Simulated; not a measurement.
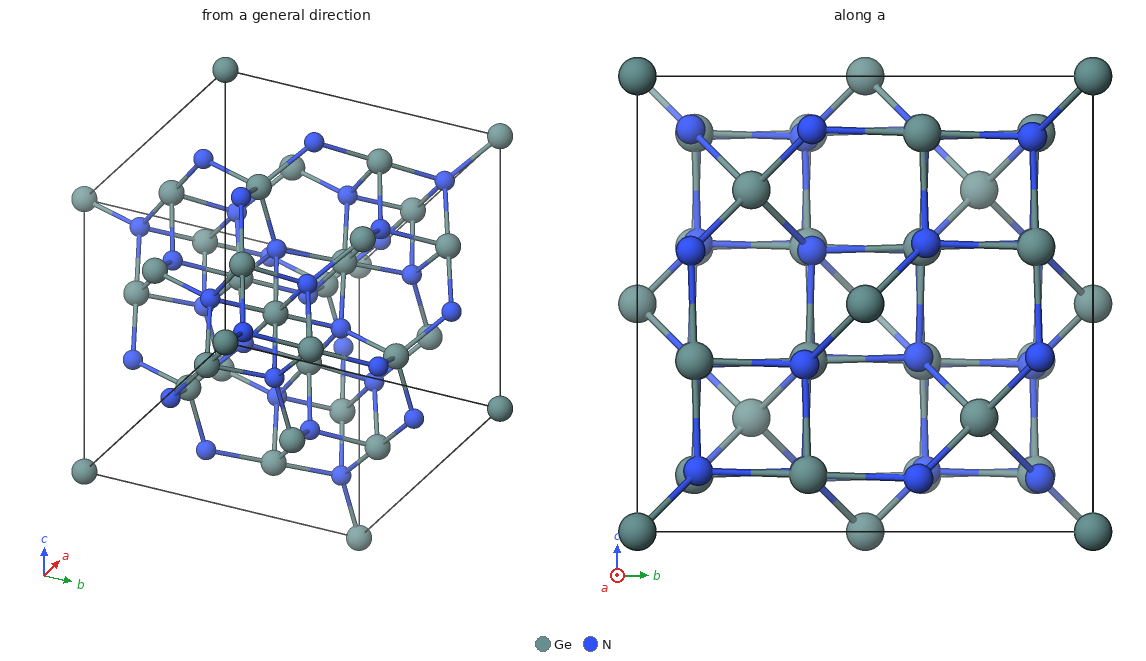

This ball-and-stick model is shown from a general direction and along the a axis. Thin lines show the conventional unit cell, with boundary atoms drawn in all their periodic places.

The cell is given by a = 8.309 Å, b = 8.309 Å, c = 8.309 Å, α = 90.00°, β = 90.00°, γ = 90.00°.

The composition is Ge$_{3}$N$_{4}$.

> To which lattice type does it belong?

Face-centred cubic.

> Give the coordination environment of N.

Four Ge at about 1.9 to 2.0 Å.

> Does the bonding give isolated units, chains, sheets or a framework?

The bonds build a three-dimensional framework.

The structure was taken from a structure as deposited in the Crystallography Open Database. Earlier steps of the study may have refined or changed the cell and positions. An electronic-structure calculation with the program was run on it.

Run time: the PBE single point behind this (14 atoms in its input) took 8.4 s on one thread of Arm Neoverse V1, with a peak memory of 0.41 GiB. The host was shared, so the time is rough. The program was a development build.
